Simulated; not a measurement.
System: ZnH₂O₂, space group P-3m1 (No. 164).

Starting cell:
```yaml
crystal:
  lattice:
    - [3.23932, 0.00000, 0.00000]
    - [-1.61966, 2.80534, 0.00000]
    - [0.00000, 0.00000, 4.51600]
  atoms:
    - { symbol: Zn, position: [0.00000, 0.00000, 0.00000] }
    - { symbol: H, position: [0.66667, 0.33333, 0.55168] }
    - { symbol: H, position: [0.33333, 0.66667, 0.44832] }
    - { symbol: O, position: [0.66667, 0.33333, 0.76781] }
    - { symbol: O, position: [0.33333, 0.66667, 0.23219] }
```

How it was computed, with an electronic-structure code: biaxial strain in the xy plane and strain along z of a crystal, fractional coordinates fixed, by plane-wave density functional theory with PAW datasets, free energies less that of the undisturbed cell. Level: LDA, no spin polarisation.

- wave cutoff: 420 eV
- k mesh: 9×9×6
- occupations: Gaussian
- smearing width: 0.05 eV
- k shift: (0, 0, 0) (mesh steps)
- start: as given

Predict the map of the energy change over strain zz and strain xx = yy. The grid: strain zz −0.08, −0.04, 0, 0.04, 0.08 ; strain xx = yy −0.08, −0.04, 0, 0.04, 0.08.

At the origin a neighbouring grid point lies 20 meV/atom lower, so the given structure isn't at the minimum of this landscape. The energy change is least, −20 meV/atom, at strain zz of 0 and strain xx = yy of −0.04, and largest, 245 meV/atom, at strain zz of 0.08 and strain xx = yy of 0.08.

Energy change (meV/atom); rows strain xx = yy, columns strain zz:
```csv
,-0.08,-0.04,0,0.04,0.08
-0.08,129,45,12,22,65
-0.04,66,-2,-20,2,56
0,64,8,0,30,90
0.04,106,59,57,92,156
0.08,180,138,141,179,245
```

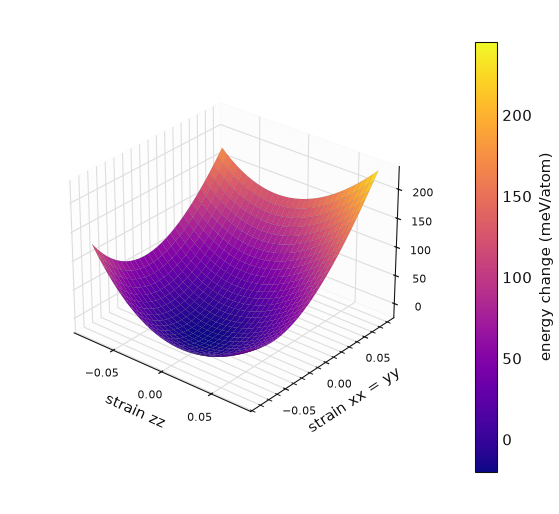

Limits of the calculation: odd k mesh can miss points on the zone edge; reference crystal is not relaxed.

Cost: 25 of the runs behind this (LDA single point; inputs of 5 atoms) took 2.3 to 3.3 s of wall time each (median 2.7 s), on one thread (processor not recorded). The program was a development build.
